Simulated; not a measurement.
# CdF2: single-point calculation

The run: single-point calculation of CdF2 (Fm-3m, 3 atoms in the cell). Method and program: DFT, PBE, plane waves, PAW, no spin polarisation.

The structure derives from an entry of the Crystallography Open Database.

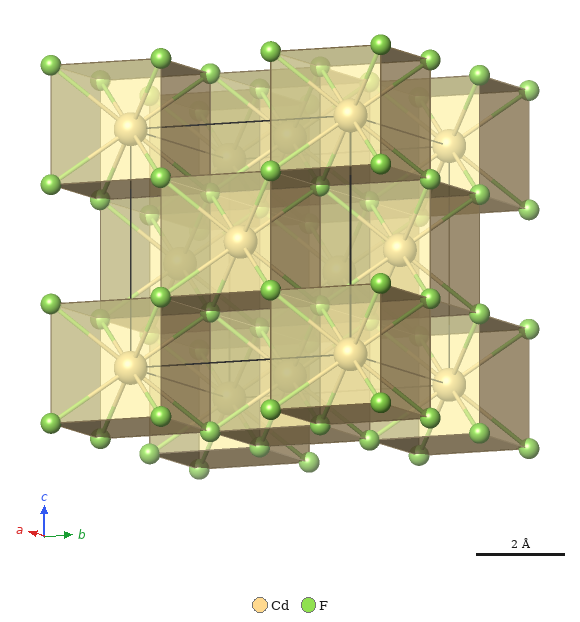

Figure 1. The structure as given in the input (polyhedral view of the cell 4 times as large as that of the calculation, set on its symmetry axes, seen at an oblique angle; polyhedra are completed across the faces of the cell). An atom can appear more than once, as a periodic image.

Summary

```csv
quantity,value
outcome,converged
space group (tolerance 0.01 Å),Fm-3m (225)
electrons treated,34
free energy,−9872.1692 eV
Fermi energy,7.142 eV
gap on the k-point mesh,2.92 eV
pressure,0.01 GPa
largest force (length of the vector),under 0.001 eV/Å
hardware,"4 threads of AMD EPYC (Zen 5), 32 GiB of memory available, shared host"
peak memory,0.43 GiB
```

Remarks

Settings noted for this run: accuracy = "medium".

The input
```yaml
crystal:
  lattice:
    - [0.0, 2.7407038107, 2.7407038107]
    - [2.7407038107, 0.0, 2.7407038107]
    - [2.7407038107, 2.7407038107, 0.0]
  atoms:
    - { symbol: Cd, position: [0.0, 0.0, 0.0] }
    - { symbol: F, position: [0.25, 0.25, 0.25] }
    - { symbol: F, position: [0.75, 0.75, 0.75] }
basis:
  ecutwfc: 420
  ecutrho_ratio: 4
kpoints:
  mp_grid: { grid: [12, 12, 12] }
hamiltonian:
  xc: pbe
scf:
  occupations: { method: gaussian, width: 0.05 }
output:
  forces: true
  stress: true
  write_density: true
  write_potential: true
  elf: true
  volumetric_format: npy
accuracy: medium
```

Command:
```bash
dft run input.yaml --threads 4 --pin off --max-ram 7168MiB --backend cpu --events-out ev --progress --plain --runs-dir out
```

Output
```
Engine: dft, x86_64-unknown-linux-gnu
Pseudopotentials: kind: paw
Pseudopotential: Cd, paw, valence charge 20, recommended cutoff 420 eV (normal), Cd.paw
Pseudopotential: F, paw, valence charge 7, recommended cutoff 420 eV (normal), F.paw
Functional definition: PBE
  parameter kappa = 0.804
  parameter beta = 0.06672455060314922
  exchange = pbe_x(kappa = kappa, mu = beta*pi^2/3)
  correlation = pbe_c(beta = beta)
Crystal: 3 atoms, lattice volume = 41.173 Å³
Basis set: ecut = 420 eV, 821 PW (Γ), exchange–correlation on 54×54×54 points (8 copies of the dense FFT grid, shifted against one another)
Bands: 21, of which v1, the nominal top of the filled ones, is band 17 counted from 1 (16 counted from 0)
Symmetry: 48 space group operations
Space group: Fm-3m (ITA 225), of the structure as read, at distance tolerance 3.5e-5 Å
k-points: 72 of 1728
Non-local potential: Cd, projectors of the file, l = 0: 3, l = 1: 2, l = 2: 2, l = 3: 1
Non-local potential: F, projectors of the file, l = 0: 2, l = 1: 2, l = 2: 1
PAW form: soft (Blöchl's): semilocal exchange-correlation on the pseudo side does not see the compensation charge
PAW one-centre angular grid: Cd, 590 points (default); XC on 64 Gauss nodes
PAW one-centre angular grid: F, 110 points (default); XC on 64 Gauss nodes
Initial density: superposition of atomic densities (neutral atoms: chi_scale 0, normalization atom), corrected by the library's trained network
Initial wavefunctions: pseudopotential atomic-orbital guess
Functional: x = pbe(κ = 0.804, μ = 0.2195149727645171), c = pbe(β = 0.06672455060314922)
SCF iter   1: F=—  HF=-9872.168027 eV  |F-HF|=—  |Δ(HF+E_count)|=         —  Δρ=4.70e-4  dr2=1.64e-5  ethr=1.77e-3  ⟨swp⟩=5.8  Hψ=6145  notcnv=0
preconditioner: auto → none  [insulator: Δε(μ)=2.912 eV  Ē_g=16.163 eV  σ=0.050 eV  W_gap=1.00  n_scr=14 (ndim 8)  ℏωp=29.5 eV  f_vac=0.147  D(μ)=0.00/eV (n_scr^D=0)  ε∞_Penn≈4.3]
SCF iter   2: F=—  HF=-9872.169078 eV  |F-HF|=—  |Δ(HF+E_count)|=   1.05e-3  Δρ=2.61e-4  dr2=8.06e-6  ethr=4.82e-8  ⟨swp⟩=3.0  Hψ=4005  notcnv=0
SCF iter   3: F=—  HF=-9872.169155 eV  |F-HF|=—  |Δ(HF+E_count)|=   7.62e-5  Δρ=1.57e-4  dr2=3.47e-6  ethr=2.37e-8  ⟨swp⟩=2.0  Hψ=2448  notcnv=0
SCF iter   4: F=—  HF=-9872.169171 eV  |F-HF|=—  |Δ(HF+E_count)|=   1.64e-5  Δρ=4.24e-5  dr2=1.88e-7  ethr=1.02e-8  ⟨swp⟩=2.5  Hψ=2379  notcnv=0
iter 5 did not close the SCF: its close was put off for the readings that it lacked (scf_convergence_deferred on its scf_iter line)
SCF iter   5: F=-9872.169173 eV  HF=-9872.169173 eV  |F-HF|=3.97e-9  |Δ(HF+E_count)|=   2.37e-6  Δρ=7.16e-6  dr2=1.58e-8  ethr=5.54e-10  ⟨swp⟩=2.0  Hψ=2448  notcnv=0
SCF iter   6: F=-9872.169173 eV  HF=-9872.169173 eV  |F-HF|=1.04e-9  |Δ(HF+E_count)|=   3.58e-9  Δρ=2.07e-6  dr2=5.89e-10  ethr=4.66e-11  ⟨swp⟩=4.9  Hψ=8276  notcnv=0
SCF 1 converged in 6 iterations: F = -9872.169173 eV  dr2 = 5.89e-10
  greatest PAW one-centre occupation: 1.000 electrons in one spin orbital (limit 2), on the Cd atom at site 0 (counted from 0), in its partial waves of l = 1
```

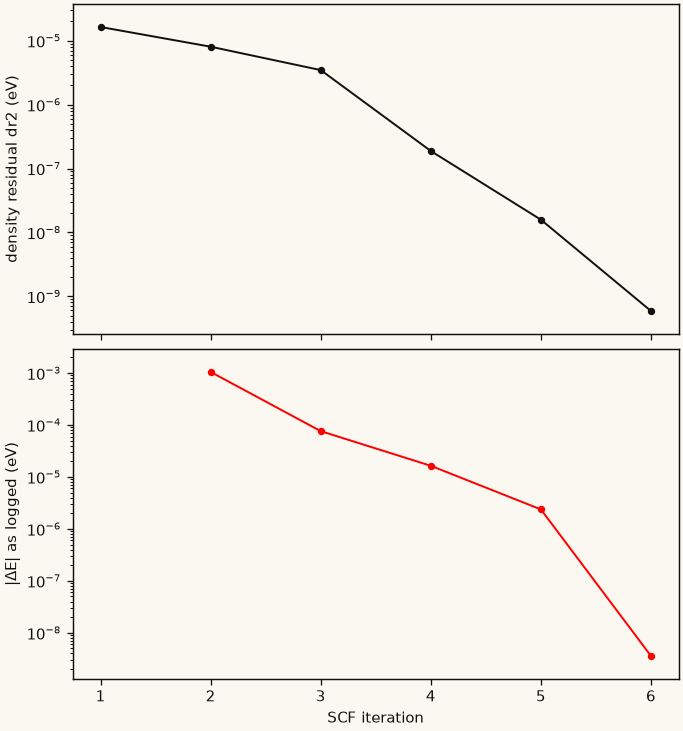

Figure 2. Convergence of the self-consistent field: density residual dr2 and size of the energy change against the SCF iteration. The residual falls at every step.

```
SCF converged after 6 iterations
Free energy (F): -9872.169173 eV
Harris-Foulkes:  -9872.169173 eV  (|F-HF|=1.04e-9)
Internal energy: -9872.169173 eV  (E = F + TS)
E sigma→0 (E₀):  -9872.169173 eV
Fermi energy:    7.142056 eV
--- Per-component energies (eV) ---
  E_band       = -505.373748
  E_kinetic    = 917.062807
  E_local      = -4338.435342  (includes V_loc(G=0)·N_el)
  E_nonlocal   = 183.928491
  E_hartree    = 1916.918656
  E_xc         = -334.808088
  E_vxc        = -424.102241  (∫ρ·V_xc dr)
  E_paw        = -4487.633531  (= ΣΔE_a)
  E_vpaw       = -677.669257  (= ΣTr[D̂ρ^β])
  E_aug_tail   = 0.004080  (compensation charges beyond the density's cutoff)
  E_ewald      = -3729.206246
  E_smearing   = -0.000000  (= −TS)
  E_closure    = -0.000000  (closes the sum)
  Σ components = -9872.169173   (vs F -9872.169173, Δ=0.00e0)
--- Forces (eV/Å), atoms counted from 1 ---
  atom   1  Cd    -0.00000000     0.00000000     0.00000000
  atom   2  F     -0.00000000     0.00000000    -0.00000000
  atom   3  F      0.00000000     0.00000000     0.00000000
  max |Σ_I F_I| component: 6.94e-18 eV/Å
--- Stress (GPa, compression-positive) ---
        0.005093      -0.000000      -0.000000
       -0.000000       0.005093       0.000000
       -0.000000      -0.000000       0.005093
  P = ⅓ Tr σ = 0.0051 GPa (0.051 kbar)
--- Band table (eV; the first three rows and the last of 72) ---
  k-point 0: bands = ["-92.8166", "-53.9190", "-53.9190", "-53.9190", "-14.8434", "-13.8800", "0.2081", "0.2081", "0.2081", "1.2013", "1.2013", "4.8305", "4.8305", "4.8305", "5.1252", "5.1252", "5.1252", "8.5990", "18.1326", "18.1326", "18.1326"]
  k-point 1: bands = ["-92.8166", "-53.9191", "-53.9190", "-53.9190", "-14.8239", "-13.8970", "0.2316", "0.2316", "0.2730", "1.1947", "1.1947", "4.5812", "4.7751", "4.7751", "5.1195", "5.1413", "5.1413", "8.8606", "17.7785", "18.2273", "18.2273"]
  k-point 2: bands = ["-92.8166", "-53.9194", "-53.9191", "-53.9191", "-14.7676", "-13.9460", "0.2944", "0.2944", "0.4578", "1.1815", "1.1815", "4.1252", "4.6342", "4.6342", "4.9384", "5.1732", "5.1732", "9.5287", "17.0404", "18.4935", "18.4935"]
  k-point 71: bands = ["-92.8165", "-53.9202", "-53.9202", "-53.9197", "-14.3201", "-14.3201", "0.7382", "1.0105", "1.0495", "1.1446", "1.1446", "2.3701", "3.2162", "4.2637", "4.2637", "5.1807", "5.6836", "13.3440", "17.0153", "17.0153", "17.0322"]
```

File rho_z.tsv
```
# z_ang	rho[e/angstrom^3]
# format = dft-planar-average/11
# lattice	0.000000000	2.740703811	2.740703811
# lattice	2.740703811	0.000000000	2.740703811
# lattice	2.740703811	2.740703811	0.000000000
# sites	3
# site	48	0.000000000	0.000000000	0.000000000
# site	9	1.370351905	1.370351905	1.370351905
# site	9	4.111055716	4.111055716	4.111055716
0.000000	1.704132e0
0.143553	1.633494e0
0.287107	1.453813e0
0.430660	1.242701e0
0.574213	1.072952e0
0.717767	9.676904e-1
0.861320	8.985473e-1
1.004873	8.181828e-1
1.148427	6.966115e-1
1.291980	5.395489e-1
1.435534	3.811918e-1
1.579087	2.578694e-1
1.722640	1.832233e-1
1.866194	1.500940e-1
2.009747	1.500940e-1
2.153300	1.832233e-1
2.296854	2.578694e-1
2.440407	3.811918e-1
2.583960	5.395489e-1
2.727514	6.966115e-1
2.871067	8.181828e-1
3.014620	8.985473e-1
3.158174	9.676904e-1
3.301727	1.072952e0
3.445280	1.242701e0
3.588834	1.453813e0
3.732387	1.633494e0
```

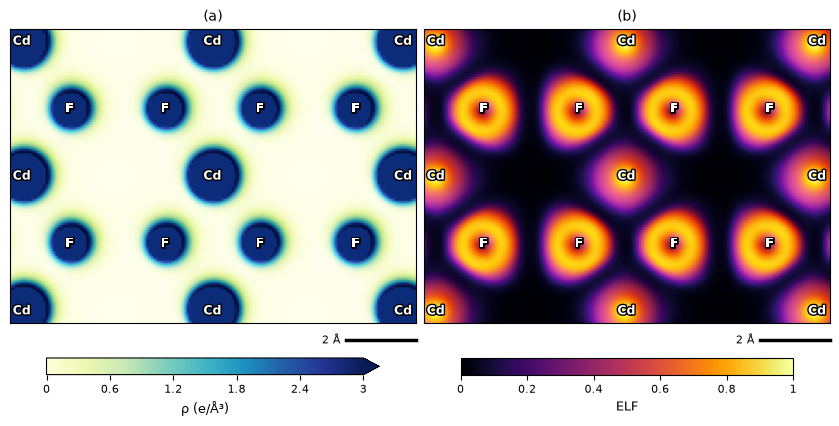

Figure 3. (a) valence charge density (pseudo); (b) ELF on the (110) plane of the conventional cell. Atoms in the plane: Cd and F. Away from the nuclei the density in this plane falls to 0.006 e/Å³ at its lowest. The strong features right at Cd lie inside the PAW spheres (semicore, d or f shells) and say nothing about bonding. The plotted fields are those of the smooth pseudo-waves, so they aren't physical inside the PAW spheres.

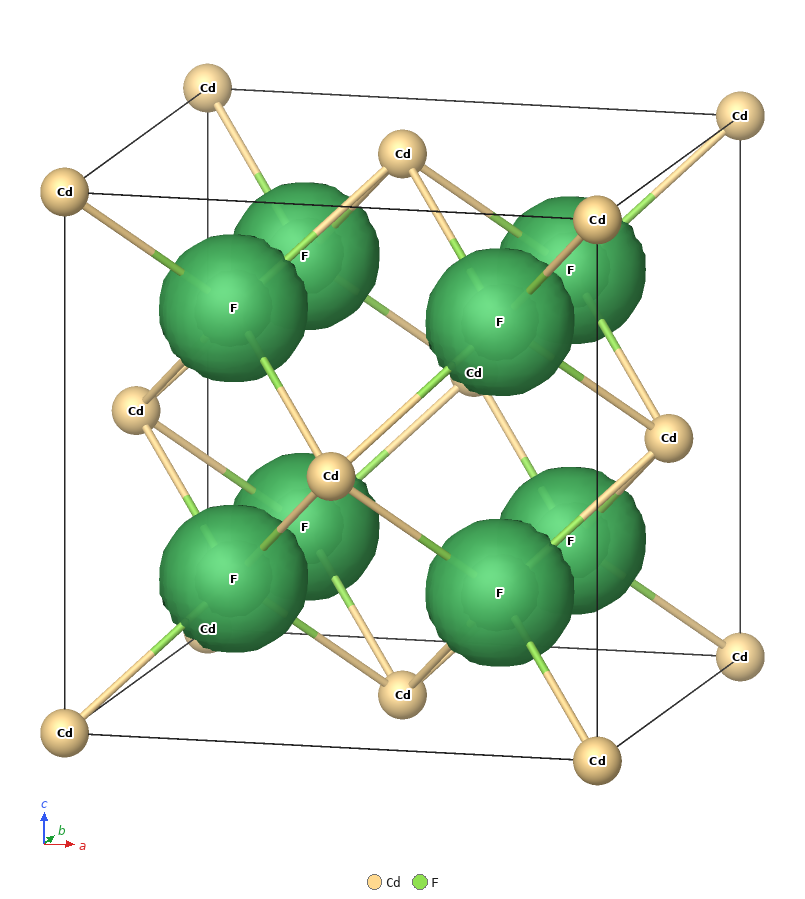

Figure 4. Isosurface of the ELF at 0.75 (green), seen slightly off an axis. Core shells and regions of very low density are left out. Sticks mark near contacts. The outline is the cell set on symmetry axes. Along the contacts the grid gives the following. Cd–F (2.37 Å): the ELF peaks at about 0.80 in the valence shell of F, 0.6 Å from its nucleus, and drops to about 0.05 between the two atoms (a largely ionic contact).

The run behind this (3 atoms in its input) took 0.48 s of wall time on 4 threads of AMD EPYC 9R45 (Zen 5). The machine was shared, and the program was a development build.
